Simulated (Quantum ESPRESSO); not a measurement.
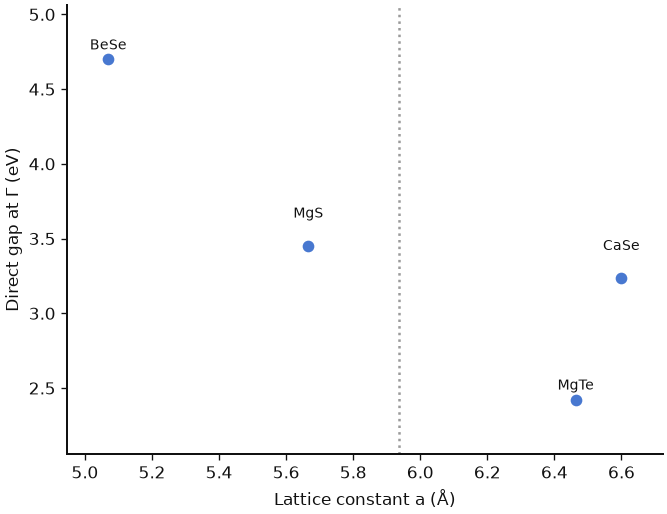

Direct gap at Γ, for five zincblende crystals against the lattice constant, each in its database cell. All by Quantum ESPRESSO with PBE, without spin-orbit coupling, no moments; potentials: SSSP 1.3 efficiency PBE.

| compound | a (Å) | k mesh | Γ (eV) | smallest gap found (eV) |
| --- | --- | --- | --- | --- |
| BeSe | 5.070 | 9×9×9 | 4.70 | 2.61 |
| MgS | 5.666 | 8×8×8 | 3.45 | 3.45 |
| MgTe | 6.464 | 7×7×7 | 2.42 | 2.42 |
| CaSe | 6.600 | 7×7×7 | 3.23 | 3.15 |

MgSe (a = 5.938 Å, dotted line) is left out. Estimate its value at Γ.

A straight line through the other values at Γ gives 3.47 eV. The run gives 2.66 eV at Γ, so the line misses by 0.80 eV: a straight line in the lattice constant doesn't capture this level.

Does the value at Γ follow the lattice constant?

Loosely: it tends to fall by about 1.1 eV per Å (correlation −0.80). That rests on BeSe alone: without it the correlation is −0.35. More than one element changes from compound to compound, so size isn't the only cause. The lowest value is 2.42 eV (MgTe) and the highest 4.70 eV (BeSe).

LDA, GGA and most meta-GGA functionals understate gaps. Spin-orbit coupling is left out, which matters for Te and Se. The usual form of MgS is rocksalt. The usual form of MgSe is rocksalt. The usual form of MgTe is wurtzite or NiAs-type. The usual form of CaSe is rocksalt. The cells aren't all at rest for this functional, so they lie at different pressures. In BeSe and CaSe the smallest gap is indirect or lies off these points.

Cost: 5 timed runs behind this (PBE single point; inputs of 2 atoms) took 11 to 28 s of wall time each (median 17 s), on one thread of various AMD EPYC, Arm Neoverse and Intel Xeon processors. The hosts were shared with other jobs. The version of Quantum ESPRESSO was 7.5.
